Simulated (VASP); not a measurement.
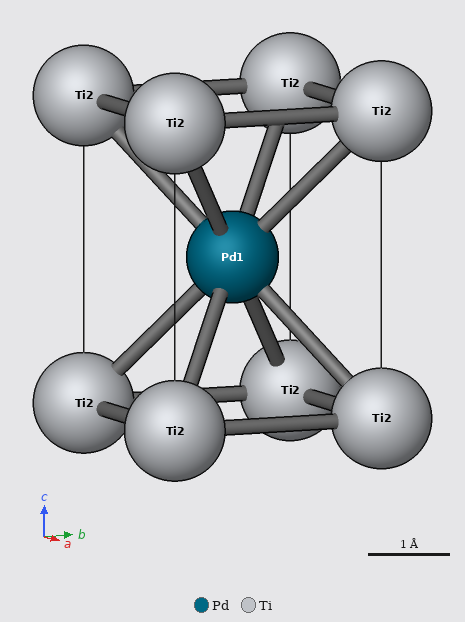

*The starting structure (ball-and-stick view of the cell of the calculation, seen slightly off an axis; atoms are numbered from 1 in the order of the input).*

Near neighbours in the crystal (not all of them lie inside the picture): Pd has 4 Pd at 2.81 Å and 8 Ti at 2.77 Å; Ti has 8 Pd at 2.77 Å and 4 Ti at 2.81 Å.

**Geometry relaxation of TiPd (part 1 of 3)**

TiPd (P4/mmm, 2 atoms in the cell), computed with Kohn-Sham DFT of a periodic cell, LDA, VASP PAW LDA potentials, recommended, no spin polarisation (VASP 6.6.1).

The structure derives from a Materials Project entry. Some settings of this run were made unusual or wrong on purpose.

**INCAR**
```
SYSTEM = TiPd
ALGO     = Normal         ! electronic algorithm
EDIF     = 1E-7         
EDIFFG   = -0.01          ! ionic threshold
ENCUT    = 600            ! plane-wave cutoff, eV
GGA      = CA             ! functional
IBRION   = 2              ! ionic algorithm
ISIF     = 3              ! what is computed and relaxed
ISMEAR   = -1             ! smearing method
LASPH    = .TRUE.         ! aspherical terms in the spheres
LCHARG   = .FALSE.        ! write CHGCAR
LREAL    = .FALSE.        ! projectors in reciprocal space
LWAVE    = .FALSE.        ! write WAVECAR
NELM     = 75             ! most SCF steps
NSW      = 30             ! ionic steps
PREC     = Accurate       ! precision mode
SIGMA    = 0.05           ! smearing width, eV
```

**KPOINTS**
```
k-points
0
G
  9 9 7
  0 0 0
```

**POSCAR**
```
TiPd
1.0
    2.8147090400      0.0000000000      0.0000000000
    0.0000000000      2.8147090400      0.0000000000
    0.0000000000      0.0000000000      3.8657642400
Pd Ti
1 1
Direct
    0.5000000000      0.5000000000      0.5000000000
    0.0000000000      0.0000000000      0.0000000000
```

Launched with:
```bash
cat potpaw_LDA.64/Pd/POTCAR potpaw_LDA.64/Ti_sv/POTCAR > POTCAR
mpirun -np 1 vasp_std > vasp.out
```

**OSZICAR**
```
N       E                     dE             d eps       ncg     rms          rms(c)
DAV:   1     0.189934937170E+03    0.18993E+03   -0.12674E+04  1800   0.186E+03
DAV:   2    -0.801615036244E+01   -0.19795E+03   -0.19449E+03  2038   0.436E+02
DAV:   3    -0.178035518587E+02   -0.97874E+01   -0.96722E+01  2681   0.947E+01
DAV:   4    -0.180213945246E+02   -0.21784E+00   -0.21759E+00  2114   0.128E+01
DAV:   5    -0.180285217972E+02   -0.71273E-02   -0.71270E-02  2607   0.201E+00    0.109E+01
DAV:   6    -0.164010718416E+02    0.16274E+01   -0.88849E+00  2198   0.310E+01    0.464E+00
DAV:   7    -0.163734862103E+02    0.27586E-01   -0.36462E+00  2215   0.169E+01    0.344E+00
DAV:   8    -0.161863533698E+02    0.18713E+00   -0.82906E-01  2284   0.842E+00    0.111E+00
DAV:   9    -0.161859989079E+02    0.35446E-03   -0.47893E-02  2027   0.225E+00    0.493E-01
DAV:  10    -0.161844349912E+02    0.15639E-02   -0.14115E-02  2216   0.114E+00    0.923E-02
DAV:  11    -0.161845610483E+02   -0.12606E-03   -0.56485E-04  2301   0.267E-01    0.469E-02
DAV:  12    -0.161845202992E+02    0.40749E-04   -0.20641E-04  1205   0.111E-01
   1 F= -.16184520E+02 E0= -.16175300E+02  d E =-.161845E+02
       N       E                     dE             d eps       ncg     rms          rms(c)
DAV:   1    -0.210214669096E+02   -0.48369E+01   -0.10865E+02  1961   0.126E+02    0.191E+01
DAV:   2    -0.166494236666E+02    0.43720E+01   -0.23997E+01  1807   0.511E+01    0.683E+00
DAV:   3    -0.163290253066E+02    0.32040E+00   -0.78994E+00  2615   0.282E+01    0.486E+00
DAV:   4    -0.160321132633E+02    0.29691E+00   -0.21311E+00  2218   0.133E+01    0.148E+00
DAV:   5    -0.160788682163E+02   -0.46755E-01   -0.18618E-01  2381   0.299E+00    0.930E-01
DAV:   6    -0.161123557656E+02   -0.33488E-01   -0.67452E-02  2838   0.162E+00    0.421E-01
DAV:   7    -0.161188558620E+02   -0.65001E-02   -0.69614E-03  2160   0.678E-01    0.840E-02
DAV:   8    -0.161200319726E+02   -0.11761E-02   -0.38822E-03  2745   0.291E-01    0.981E-02
DAV:   9    -0.161201535549E+02   -0.12158E-03   -0.46339E-04  1877   0.223E-01    0.291E-02
DAV:  10    -0.161201525276E+02    0.10273E-05   -0.33732E-05   915   0.557E-02
   2 F= -.16120153E+02 E0= -.16112878E+02  d E =0.643678E-01
       N       E                     dE             d eps       ncg     rms          rms(c)
DAV:   1    -0.180370037174E+02   -0.19169E+01   -0.40704E+01  1968   0.842E+01    0.108E+01
DAV:   2    -0.162998197248E+02    0.17372E+01   -0.87139E+00  1891   0.320E+01    0.424E+00
DAV:   3    -0.163019718870E+02   -0.21522E-02   -0.26145E+00  2549   0.153E+01    0.244E+00
DAV:   4    -0.161892646939E+02    0.11271E+00   -0.60879E-01  2245   0.723E+00    0.115E+00
DAV:   5    -0.162112463997E+02   -0.21982E-01   -0.38172E-02  2647   0.151E+00    0.622E-01
DAV:   6    -0.162300504351E+02   -0.18804E-01   -0.60493E-02  2944   0.100E+00    0.357E-01
DAV:   7    -0.162301157311E+02   -0.65296E-04   -0.19060E-03  1908   0.439E-01    0.898E-02
DAV:   8    -0.162300810713E+02    0.34660E-04   -0.22608E-04  1660   0.161E-01
   3 F= -.16230081E+02 E0= -.16221528E+02  d E =-.455608E-01
       N       E                     dE             d eps       ncg     rms          rms(c)
DAV:   1    -0.162309786536E+02   -0.86292E-03   -0.20033E-02  1982   0.182E+00    0.255E-01
DAV:   2    -0.162300709405E+02    0.90771E-03   -0.46033E-03  1877   0.728E-01    0.106E-01
DAV:   3    -0.162300602533E+02    0.10687E-04   -0.17422E-03  2534   0.398E-01    0.724E-02
DAV:   4    -0.162299581498E+02    0.10210E-03   -0.50732E-04  1747   0.204E-01    0.169E-02
DAV:   5    -0.162299620699E+02   -0.39201E-05   -0.23900E-05   900   0.432E-02
   4 F= -.16229962E+02 E0= -.16221389E+02  d E =-.454418E-01
       N       E                     dE             d eps       ncg     rms          rms(c)
DAV:   1    -0.162300468734E+02   -0.88724E-04   -0.41438E-03  1961   0.850E-01    0.721E-02
DAV:   2    -0.162299785816E+02    0.68292E-04   -0.28507E-04  1640   0.185E-01
   5 F= -.16229979E+02 E0= -.16221409E+02  d E =-.165117E-04
       N       E                     dE             d eps       ncg     rms          rms(c)
DAV:   1    -0.162309671230E+02   -0.92025E-03   -0.35846E-02  1905   0.253E+00    0.222E-01
DAV:   2    -0.162303305233E+02    0.63660E-03   -0.35933E-03  1807   0.606E-01    0.138E-01
DAV:   3    -0.162301424616E+02    0.18806E-03   -0.18727E-03  2423   0.418E-01    0.817E-02
DAV:   4    -0.162300107255E+02    0.13174E-03   -0.39389E-04  1618   0.184E-01    0.200E-02
DAV:   5    -0.162300103715E+02    0.35399E-06   -0.33817E-05   900   0.554E-02
   6 F= -.16230010E+02 E0= -.16221510E+02  d E =-.483016E-04
       N       E                     dE             d eps       ncg     rms          rms(c)
DAV:   1    -0.162300857626E+02   -0.75037E-04   -0.11031E-03  1968   0.435E-01    0.530E-02
DAV:   2    -0.162300415275E+02    0.44235E-04   -0.26555E-04  1028   0.172E-01
   7 F= -.16230042E+02 E0= -.16221534E+02  d E =-.311560E-04
       N       E                     dE             d eps       ncg     rms          rms(c)
DAV:   1    -0.162303749405E+02   -0.28918E-03   -0.61165E-03  1928   0.990E-01    0.134E-01
DAV:   2    -0.162301329589E+02    0.24198E-03   -0.19672E-03  1800   0.430E-01    0.771E-02
DAV:   3    -0.162300862847E+02    0.46674E-04   -0.81458E-04  2220   0.275E-01
   8 F= -.16230086E+02 E0= -.16221627E+02  d E =-.759132E-04
       N       E                     dE             d eps       ncg     rms          rms(c)
DAV:   1    -0.162311360893E+02   -0.10031E-02   -0.24152E-02  1976   0.201E+00    0.259E-01
DAV:   2    -0.162301206155E+02    0.10155E-02   -0.59136E-03  1842   0.798E-01    0.113E-01
DAV:   3    -0.162301059579E+02    0.14658E-04   -0.22995E-03  2605   0.453E-01    0.773E-02
DAV:   4    -0.162300126971E+02    0.93261E-04   -0.52126E-04  1794   0.205E-01
   9 F= -.16230013E+02 E0= -.16221554E+02  d E =-.232562E-05
       N       E                     dE             d eps       ncg     rms          rms(c)
DAV:   1    -0.162300286821E+02    0.77276E-04   -0.48865E-05   900   0.906E-02    0.122E-02
DAV:   2    -0.162300376804E+02   -0.89983E-05   -0.31295E-05   900   0.407E-02
  10 F= -.16230038E+02 E0= -.16221579E+02  d E =-.273089E-04
       N       E                     dE             d eps       ncg     rms          rms(c)
DAV:   1    -0.162300784050E+02   -0.49723E-04   -0.45682E-04  2046   0.266E-01    0.437E-02
DAV:   2    -0.162300636374E+02    0.14768E-04   -0.81336E-05   900   0.103E-01
  11 F= -.16230064E+02 E0= -.16221609E+02  d E =-.259570E-04
       N       E                     dE             d eps       ncg     rms          rms(c)
DAV:   1    -0.162302679095E+02   -0.18950E-03   -0.35713E-03  2567   0.772E-01    0.106E-01
DAV:   2    -0.162301303258E+02    0.13758E-03   -0.10692E-03  1807   0.315E-01    0.608E-02
DAV:   3    -0.162300977440E+02    0.32582E-04   -0.44868E-04  1661   0.209E-01
  12 F= -.16230098E+02 E0= -.16221608E+02  d E =-.600637E-04
       N       E                     dE             d eps       ncg     rms          rms(c)
DAV:   1    -0.162307020149E+02   -0.57169E-03   -0.14000E-02  2525   0.157E+00    0.197E-01
DAV:   2    -0.162301315922E+02    0.57042E-03   -0.31761E-03  1905   0.582E-01    0.848E-02
DAV:   3    -0.162301198352E+02    0.11757E-04   -0.12849E-03  2498   0.339E-01    0.595E-02
DAV:   4    -0.162300640740E+02    0.55761E-04   -0.28740E-04  1336   0.156E-01
  13 F= -.16230064E+02 E0= -.16221564E+02  d E =-.263936E-04
       N       E                     dE             d eps       ncg     rms          rms(c)
DAV:   1    -0.162301355402E+02   -0.15705E-04   -0.20731E-03  2310   0.611E-01    0.681E-02
DAV:   2    -0.162300630132E+02    0.72527E-04   -0.48540E-04  1765   0.225E-01
  14 F= -.16230063E+02 E0= -.16221565E+02  d E =-.253328E-04
       N       E                     dE             d eps       ncg     rms          rms(c)
DAV:   1    -0.162300903103E+02    0.45230E-04   -0.74378E-04  2629   0.334E-01    0.450E-02
DAV:   2    -0.162300817290E+02    0.85813E-05   -0.17663E-04  1362   0.155E-01
  15 F= -.16230082E+02 E0= -.16221584E+02  d E =-.440486E-04
       N       E                     dE             d eps       ncg     rms          rms(c)
DAV:   1    -0.162301025573E+02   -0.12247E-04   -0.35862E-04  1849   0.262E-01    0.375E-02
DAV:   2    -0.162300857092E+02    0.16848E-04   -0.72796E-05   900   0.110E-01
  16 F= -.16230086E+02 E0= -.16221584E+02  d E =-.480289E-04
       N       E                     dE             d eps       ncg     rms          rms(c)
DAV:   1    -0.162301326292E+02   -0.30072E-04   -0.76412E-04  1800   0.374E-01    0.505E-02
DAV:   2    -0.162300918009E+02    0.40828E-04   -0.14670E-04   900   0.145E-01
  17 F= -.16230092E+02 E0= -.16221590E+02  d E =-.609165E-05
       N       E                     dE             d eps       ncg     rms          rms(c)
DAV:   1    -0.162304496369E+02   -0.31701E-03   -0.75683E-03  1919   0.113E+00    0.148E-01
DAV:   2    -0.162301332963E+02    0.31634E-03   -0.20397E-03  1849   0.456E-01    0.718E-02
DAV:   3    -0.162301115912E+02    0.21705E-04   -0.82269E-04  2252   0.274E-01
  18 F= -.16230112E+02 E0= -.16221654E+02  d E =-.258819E-04
       N       E                     dE             d eps       ncg     rms          rms(c)
DAV:   1    -0.162313931241E+02   -0.12598E-02   -0.31894E-02  1975   0.231E+00    0.298E-01
DAV:   2    -0.162300548937E+02    0.13382E-02   -0.77149E-03  1856   0.908E-01    0.129E-01
DAV:   3    -0.162300365500E+02    0.18344E-04   -0.29737E-03  2605   0.516E-01    0.883E-02
DAV:   4    -0.162299136512E+02    0.12290E-03   -0.69194E-04  2030   0.234E-01    0.264E-02
DAV:   5    -0.162299385019E+02   -0.24851E-04   -0.32852E-05   908   0.436E-02
  19 F= -.16229939E+02 E0= -.16221489E+02  d E =0.147207E-03
       N       E                     dE             d eps       ncg     rms          rms(c)
DAV:   1    -0.162302908630E+02   -0.37721E-03   -0.54742E-03  2297   0.891E-01    0.132E-01
DAV:   2    -0.162300566087E+02    0.23425E-03   -0.11454E-03  1940   0.359E-01    0.510E-02
DAV:   3    -0.162300540126E+02    0.25961E-05   -0.38792E-04  1752   0.192E-01
  20 F= -.16230054E+02 E0= -.16221570E+02  d E =0.316966E-04
       N       E                     dE             d eps       ncg     rms          rms(c)
DAV:   1    -0.162302848796E+02   -0.22827E-03   -0.46314E-03  2024   0.900E-01    0.113E-01
DAV:   2    -0.162300864354E+02    0.19844E-03   -0.10787E-03  1828   0.343E-01    0.475E-02
DAV:   3    -0.162300838707E+02    0.25648E-05   -0.38252E-04  1741   0.191E-01
  21 F= -.16230084E+02 E0= -.16221589E+02  d E =0.183858E-05
       N       E                     dE             d eps       ncg     rms          rms(c)
DAV:   1    -0.162301004294E+02   -0.13994E-04   -0.61147E-04  2024   0.345E-01    0.357E-02
DAV:   2    -0.162300801109E+02    0.20318E-04   -0.13062E-04   900   0.117E-01
  22 F= -.16230080E+02 E0= -.16221608E+02  d E =0.559831E-05
       N       E                     dE             d eps       ncg     rms          rms(c)
DAV:   1    -0.162300861138E+02    0.14316E-04   -0.90921E-05   900   0.104E-01    0.153E-02
DAV:   2    -0.162300885183E+02   -0.24046E-05   -0.74502E-05   900   0.746E-02
  23 F= -.16230089E+02 E0= -.16221617E+02  d E =-.280908E-05
       N       E                     dE             d eps       ncg     rms          rms(c)
DAV:   1    -0.162300876025E+02   -0.14887E-05   -0.47182E-05   900   0.774E-02    0.682E-03
DAV:   2    -0.162300892946E+02   -0.16922E-05   -0.10788E-05   900   0.297E-02
  24 F= -.16230089E+02 E0= -.16221610E+02  d E =-.358540E-05
       N       E                     dE             d eps       ncg     rms          rms(c)
DAV:   1    -0.162301557051E+02   -0.68103E-04   -0.14109E-03  1905   0.480E-01    0.600E-02
DAV:   2    -0.162301007460E+02    0.54959E-04   -0.35408E-04  1484   0.194E-01
  25 F= -.16230101E+02 E0= -.16221624E+02  d E =-.114514E-04
```

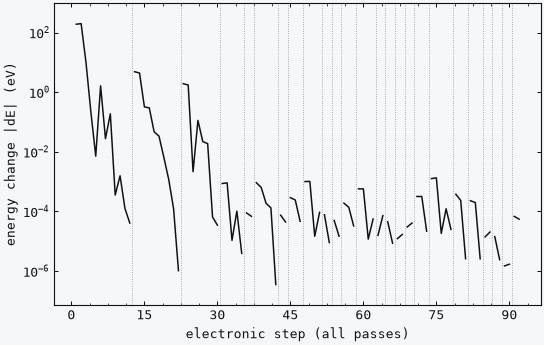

*Convergence of the self-consistent field: energy change |dE| against the electronic step. Each stretch between dotted lines is the SCF of one geometry step of a relaxation.*

The 25 ionic steps take 2 to 12 electronic steps each. The density is held fixed in the first few steps, and dE rises again when its update begins.

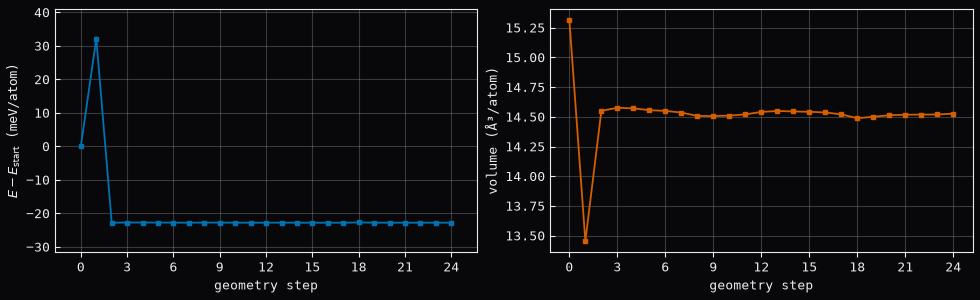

*Progress of the relaxation, step by step (steps are counted from 0).*

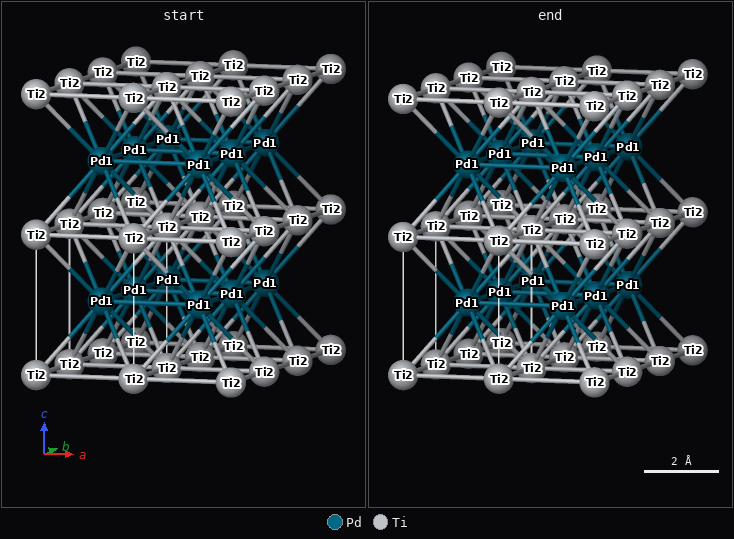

*Before (left) and after (right) the relaxation, at one scale (ball-and-stick view of the cell of the calculation, repeated 2 × 3 × 2, seen slightly off an axis).*

Over 24 geometry steps the energy falls by 22.8 meV per atom. All forces vanish by symmetry, so only the cell relaxes. No atom moves by more than 0.005 Å relative to the cell. Cell: a = b 2.815 → 2.765 Å (−1.8 %), c 3.866 → 3.800 Å (−1.7 %). Volume −5.1 %. Distances before and after: Pd1–Pd1 2.815 → 2.765 Å, Ti2–Ti2 2.815 → 2.765 Å, Pd1–Ti2 2.774 → 2.726 Å. The space group stays P4/mmm (No. 123). (Atoms are counted from 1 in the order of the input.)

**Parts of OUTCAR**
```
SYSTEM = TiPd
   EDIFFG = -0.01
   ENCUT = 600
   GGA = CA
   IBRION = 2
   ISIF = 3
   ISMEAR = -1
   LASPH = .TRUE.
   LREAL = .FALSE.
   NELM = 75
   NSW = 30
   PREC = Accurate

 ion  position               nearest neighbor table
   1  0.500  0.500  0.500-   2 2.77   2 2.77   2 2.77   2 2.77   2 2.77   2 2.77   2 2.77   2 2.77

   2  0.000  0.000  0.000-   1 2.77   1 2.77   1 2.77   1 2.77   1 2.77   1 2.77   1 2.77   1 2.77

  LATTYP: Found a simple tetragonal cell.
 ALAT       =     2.8147090400
 C/A-ratio  =     1.3734152216

  Lattice vectors:

 A1 = (   2.8147090400,   0.0000000000,   0.0000000000)
 A2 = (   0.0000000000,   2.8147090400,   0.0000000000)
 A3 = (   0.0000000000,   0.0000000000,   3.8657642400)

Analysis of symmetry for initial positions (statically):
=====================================================================
 Subroutine PRICEL returns:
 Original cell was already a primitive cell.

 Routine SETGRP: Setting up the symmetry group for a
 simple tetragonal supercell.

 Subroutine GETGRP returns: Found 16 space group operations
 (whereof 16 operations were pure point group operations)
 out of a pool of 16 trial point group operations.

The static configuration has the point symmetry D_4h.

Analysis of symmetry for dynamics (positions and initial velocities):
=====================================================================
 Subroutine PRICEL returns:
 Original cell was already a primitive cell.

 Routine SETGRP: Setting up the symmetry group for a
 simple tetragonal supercell.

 Subroutine GETGRP returns: Found 16 space group operations
 (whereof 16 operations were pure point group operations)
 out of a pool of 16 trial point group operations.

The dynamic configuration has the point symmetry D_4h.

 Subroutine INISYM returns: Found 16 space group operations
 (whereof 16 operations are pure point group operations),
 and found     1 'primitive' translations

----------------------------------------------------------------------------------------

                                     Primitive cell

  volume of cell :      30.6269

  direct lattice vectors                    reciprocal lattice vectors
     2.814709040  0.000000000  0.000000000     0.355276508  0.000000000  0.000000000
     0.000000000  2.814709040  0.000000000     0.000000000  0.355276508  0.000000000
     0.000000000  0.000000000  3.865764240     0.000000000  0.000000000  0.258681062

  length of vectors
     2.814709040  2.814709040  3.865764240     0.355276508  0.355276508  0.258681062

  position of ions in fractional coordinates (direct lattice)
     0.500000000  0.500000000  0.500000000
     0.000000000  0.000000000  0.000000000
```
